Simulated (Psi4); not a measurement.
**CHF3 (trifluoromethane) at B3LYP/def2-SVPD**

Aim: the vertical electron affinity of CHF3 (trifluoromethane) at B3LYP/def2-SVPD, from 2 runs. 

The calculation is run with Psi4 1.11.

3 further runs of the same task are left out: 3 set aside as unsound or not needed.

**Experimental background.**

From NIST CCCBDB, for the gas: dipole moment 1.65 D.

The results are compared with them further down.

## (1) The system as given

The species is CHF3 (5 atoms), meant as a singlet with charge 0. SMILES: `FC(F)F`. The shape is that of a PBE0-D4/def2-TZVP optimisation.

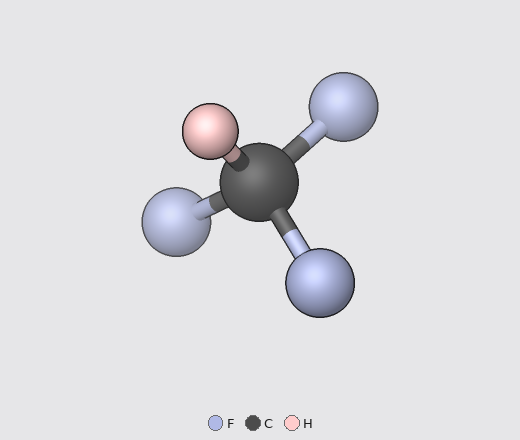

The structure, seen from a chosen angle (fluorine light blue, carbon dark grey, hydrogen pink).

## (2) Energy and forces at B3LYP/def2-SVPD

File chf3.inp:

```
memory 2200 mb

molecule {
  F
  C 1 R2
  F 2 R3 1 A3
  F 2 R4 1 A4 3 D4
  H 2 R5 1 A5 3 D5

  R2 = 1.331379
  R3 = 1.331384
  A3 = 108.51936
  R4 = 1.331392
  A4 = 108.51995
  D4 = 117.74182
  R5 = 1.092561
  A5 = 110.40751
  D5 = -121.13036
  units angstrom
  symmetry c1
}

set {
  basis                def2-SVPD
  reference            rks
  puream               true
  e_convergence        1e-09
  d_convergence        1e-08
  scf_type             pk
  dft_radial_points    99
  dft_spherical_points 590
}

e_tot, wfn = gradient("b3lyp", return_wfn=True)
oeprop(wfn, "MAYER_INDICES", "WIBERG_LOWDIN_INDICES", "LOWDIN_CHARGES", title="B3LYP")
print_variables()
```

The run is started by

```
psi4 -i chf3.inp -o chf3.out -n 1
```

chf3.out:

```text
[...]
  Running in c1 symmetry.
[...]
  Nuclear repulsion =  133.952939064774910
[...]
  Multiplicity = 1
[...]
  Nalpha       = 17
  Nbeta        = 17
[...]
    Number of basis functions: 97
[...]
   @RKS iter   1:  -337.93820212174080   -1.05421e-01   4.82598e-03 ADIIS/DIIS
[...]
   @RKS iter  10:  -338.00487564521296   -2.33058e-12   2.31606e-09 DIIS
[...]
    Orbital Energies [Eh]
    ---------------------
    Doubly Occupied:
       1A    -24.747385     2A    -24.747372     3A    -24.747369
       4A    -10.454076     5A     -1.325406     6A     -1.232838
       7A     -1.232834     8A     -0.729364     9A     -0.628881
      10A     -0.616156    11A     -0.616155    12A     -0.493114
      13A     -0.493113    14A     -0.456721    15A     -0.456720
      16A     -0.433925    17A     -0.415035
[...]
  @RKS Final Energy:  -338.00487564521296
   => Energetics <=
    Nuclear Repulsion Energy =            133.9529390647749096
    One-Electron Energy =                -734.7384876730847054
    Two-Electron Energy =                 292.7926092109909746
    DFT Exchange-Correlation Energy =     -30.0119362478941341
    Empirical Dispersion Energy =           0.0000000000000000
    VV10 Nonlocal Energy =                  0.0000000000000000
    Total Energy =                       -338.0048756452129624
[...]
 Multipole Moments:
 ------------------------------------------------------------------------------------
     Multipole            Electronic (a.u.)      Nuclear  (a.u.)        Total (a.u.)
 ------------------------------------------------------------------------------------
 L = 1.  Multiply by 2.5417464519 to convert [e a0] to [Debye]
 Dipole X            :          0.8121591           -1.3257348           -0.5135757
 Dipole Y            :         -0.4905250            0.8006768            0.3101519
 Dipole Z            :         -0.3530111            0.5761993            0.2231882
 Magnitude           :                                                    0.6401306
[...]
  -Total Gradient:
     Atom            X                  Y                   Z
    ------   -----------------  -----------------  -----------------
       1        0.000545415623    -0.000342738454     0.009148566525
       2        0.002530814935    -0.001533493919    -0.001106355574
       3        0.000539137870     0.008558096567    -0.003223273895
       4       -0.007337596508    -0.004465055439    -0.003224097443
       5        0.003716173292    -0.002241300826    -0.001613185334
[...]
```

Wall time 16 s (1 thread of Intel Xeon Platinum 8375C at 2.90GHz (Ice Lake), shared host); peak memory 1.1 GiB.

## (3) The doublet anion

File chf3.xyz:

```xyz
5
CHF3
F     -0.668650    -0.329700     1.079190
C      0.019500     0.056360     0.006820
F      1.047350    -0.773770    -0.157470
F     -0.772570    -0.035090    -1.059420
H      0.374370     1.082210     0.130870
```

File calc.py:

```python
import psi4

psi4.set_memory('2200 MB')
psi4.set_num_threads(1)
psi4.core.set_output_file('output.dat', False)

with open('chf3.xyz') as f:
    atoms = ''.join(f.readlines()[2:])
molecule = psi4.geometry('-1 2\n' + atoms + 'symmetry c1\nno_reorient\nno_com')

psi4.set_options({
    'basis': 'def2-SVPD',
    'reference': 'uks',
    'puream': True,
    'e_convergence': 1e-09,
    'd_convergence': 1e-08,
    'scf_type': 'pk',
    'dft_radial_points': 99,
    'dft_spherical_points': 590,
    'maxiter': 100,
})

e_tot, wfn = psi4.gradient('b3lyp', molecule=molecule, return_wfn=True)
psi4.oeprop(wfn, 'DIPOLE', 'MAYER_INDICES', 'LOWDIN_CHARGES', title='B3LYP')
print('gradient / Eh bohr^-1')
print(e_tot.np.round(6))
print(f'energy = {wfn.energy():.10f} Eh')
```

The run is started by

```
python calc.py
```

output.dat:

```text
[...]
  Running in c1 symmetry.
[...]
  Nuclear repulsion =  133.952934315841162
[...]
  Multiplicity = 2
[...]
  Nalpha       = 18
  Nbeta        = 17
[...]
    Number of basis functions: 97
[...]
   @UKS iter   1:  -337.84512075248659   -1.23401e-02   4.90706e-03 ADIIS/DIIS
[...]
   @UKS iter  12:  -337.93734457893299   -4.14957e-12   2.48956e-09 DIIS
[...]
   @S^2 Observed:                7.501586682E-01
[...]
    Orbital Energies [Eh]
    ---------------------
    Alpha Occupied:
       1A    -24.564654     2A    -24.564640     3A    -24.564637
       4A    -10.252552     5A     -1.141184     6A     -1.049626
       7A     -1.049623     8A     -0.543254     9A     -0.440492
      10A     -0.433486    11A     -0.433485    12A     -0.312169
      13A     -0.312167    14A     -0.275138    15A     -0.275137
      16A     -0.252887    17A     -0.226378    18A      0.121220
    Alpha Virtual:
      19A      0.192038    20A      0.198756    21A      0.198757
      22A      0.271786    23A      0.271787    24A      0.281781
      25A      0.283706    26A      0.283707    27A      0.333291
[...]
  @UKS Final Energy:  -337.93734457893299
   => Energetics <=
    Nuclear Repulsion Energy =            133.9529343158411621
    One-Electron Energy =                -740.9358691164571837
    Two-Electron Energy =                 299.1661047557714141
    DFT Exchange-Correlation Energy =     -30.1205145340883753
    Empirical Dispersion Energy =           0.0000000000000000
    VV10 Nonlocal Energy =                  0.0000000000000000
    Total Energy =                       -337.9373445789329935
[...]
  -Total Gradient:
     Atom            X                  Y                   Z
    ------   -----------------  -----------------  -----------------
       1        0.008469484802     0.003658515192    -0.014062599686
       2       -0.003357471274    -0.009711907007    -0.001168031083
       3       -0.013776874466     0.009415985382     0.001973576343
       4        0.009802759693    -0.000147276273     0.013669704365
       5       -0.001121854514    -0.003237264980    -0.000393858958
[...]
 Multipole Moments:
 ------------------------------------------------------------------------------------
     Multipole            Electronic (a.u.)      Nuclear  (a.u.)        Total (a.u.)
 ------------------------------------------------------------------------------------
 L = 1.  Multiply by 2.5417464519 to convert [e a0] to [Debye]
 Dipole X            :          5.6015994           -5.7702031           -0.1686037
 Dipole Y            :         16.1926249          -16.6799889           -0.4873640
 Dipole Z            :          1.9583488           -2.0173015           -0.0589528
 Magnitude           :                                                    0.5190630
[...]
```

The script printed:

```text
gradient / Eh bohr^-1
[[ 0.008469  0.003659 -0.014063]
 [-0.003357 -0.009712 -0.001168]
 [-0.013777  0.009416  0.001974]
 [ 0.009803 -0.000147  0.01367 ]
 [-0.001122 -0.003237 -0.000394]]
energy = -337.9373445789 Eh
```

Run time: 26 s. Hardware: 1 thread of Intel Xeon Platinum 8375C at 2.90GHz (Ice Lake), shared host; peak memory 1.1 GiB.

## (4) Results

At B3LYP/def2-SVPD:

| quantity | value |
| --- | --- |
| singlet CHF3: total energy | -338.00488 Eh |
| singlet CHF3: dipole moment | 1.63 D |
| singlet CHF3: HOMO energy | -11.29 eV |
| singlet CHF3: LUMO energy | 0.45 eV |
| singlet CHF3: HOMO–LUMO gap | 11.75 eV |
| singlet CHF3: largest force on an atom | 0.472 eV/Å |
| doublet anion: total energy | -337.93734 Eh |
| doublet anion: HOMO energy (highest over α and β) | 3.30 eV |
| doublet anion: LUMO energy (lowest over α and β) | 4.51 eV |
| doublet anion: ⟨S²⟩ | 0.750 |
| doublet anion: largest force on an atom | 0.865 eV/Å |
| vertical electron affinity (to the doublet anion) | -1.838 eV |

In words: The anion lies 1.84 eV (177 kJ/mol) above the neutral: the electron isn't bound at this level, and such a value depends on the basis. The largest force (singlet CHF3) is 0.47 eV/Å: the shape isn't a stationary point for this species at this level. At B3LYP/def2-SVPD: Experiment gives 1.65 D for the dipole moment (NIST CCCBDB), so the computed value is 0.02 D (1.4 %) too low. The HOMO (doublet anion) lies at positive energy, 3.30 eV; only total energies tell whether the electron is bound.
